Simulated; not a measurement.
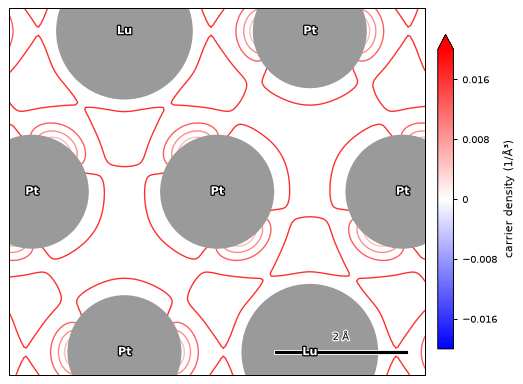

The picture shows: LuPt₃. Where the extra electron sits when 0.1 electron is added to the 4-atom cell of the calculation (uniform compensating background, atoms fixed); the change of density for each carrier, counted positive where the carrier is: a map on the (111) plane of the conventional cell, with grey discs over the atomic cores. Cores are masked to 1.0 Å (Lu) and 0.9 Å (Pt).

Space group Pm-3m; the calculation finds a residual pressure of about 9 GPa at this fixed cell.

These are results of an electronic-structure code, DFT PBE, scalar-relativistic, plane waves, PAW, not measurements.

Core electrons are frozen (PAW), so the fields are smoothed inside the atomic spheres.

> Describe the change of density.

The added electron is spread through the whole cell, and no element is preferred much beyond its share of the volume; the electrons' screening of the uniform background evens it out.
Over the whole cell, outside the cores, it is densest at the edge of the masked cores of Lu and Pt.
The counter-flow of charge adds up to under 0.1 e for each carrier.
These are shares of the net change, screening included; the states that take the carrier can be more concentrated.

Of two timed runs behind this (inputs of 4 atoms), the shorter needed 21 s of wall time and the longer 22 s, on one thread of Arm Neoverse V2. Launch command: `dft run input.yaml --threads 1 --pin off --max-ram 2560MiB --backend cpu --events-out ev --progress --plain --runs-dir out`. The hosts were shared, and the program was a development build.
